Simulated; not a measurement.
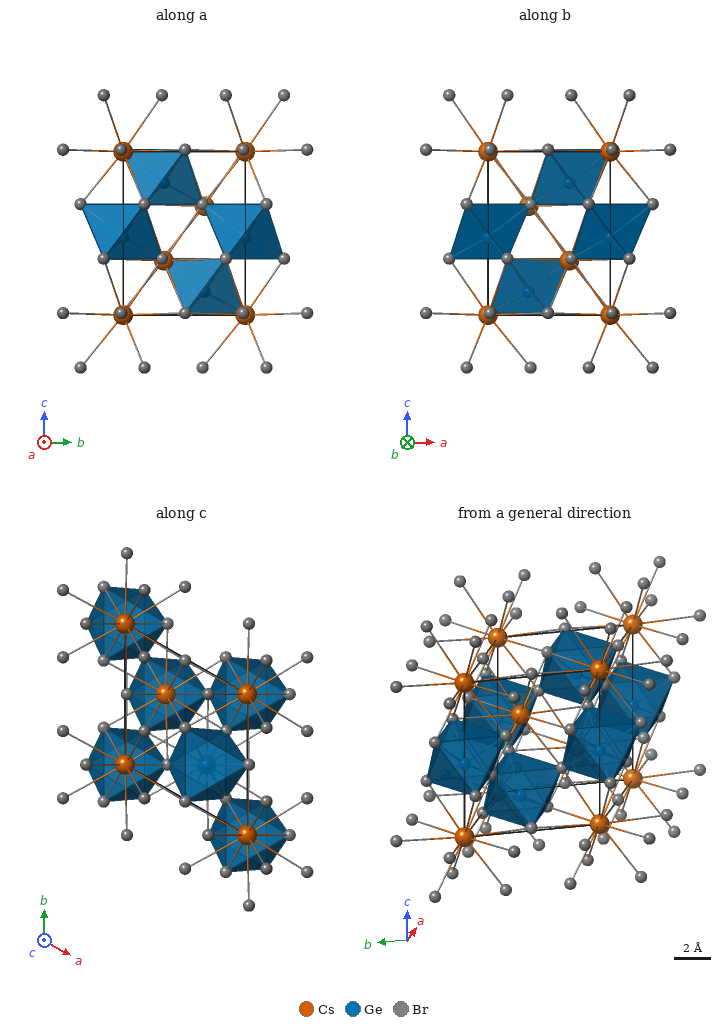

Structure drawing (polyhedral), viewed along the a axis, along the b axis, along the c axis and from a general direction. Thin lines show the conventional unit cell, with boundary atoms drawn in all their periodic places. Some atoms of the next cells are drawn as well.

Sticks mark Br–Cs up to 4.73 Å, Br–Ge up to 3.12 Å (cut-off distances).

The composition is CsGeBr₃.

> To which atoms is each Ge bonded?

Each Ge has six Br in a distorted octahedral arrangement at about 2.5 to 3.0 Å.

> Is the bonded network molecular, chain-like, layered or three-dimensional?

The bonds build a three-dimensional framework.

> What are the polyhedra, and do they share corners, edges or faces?

The polyhedra are GeBr6 octahedra; they share corners.

It derives from a structure listed in the Materials Project. The cell was then strained or its atoms displaced on purpose. The program was used for an electronic-structure calculation on it.

At this level of theory the cell isn't at rest (force components up to 0.9 eV/Å), so its distances can differ from those at equilibrium, the more so the softer the solid.

Run time: the PBE single point behind this (5 atoms in its input) took 12 s of wall time on one thread (processor not recorded). The program was a development build.
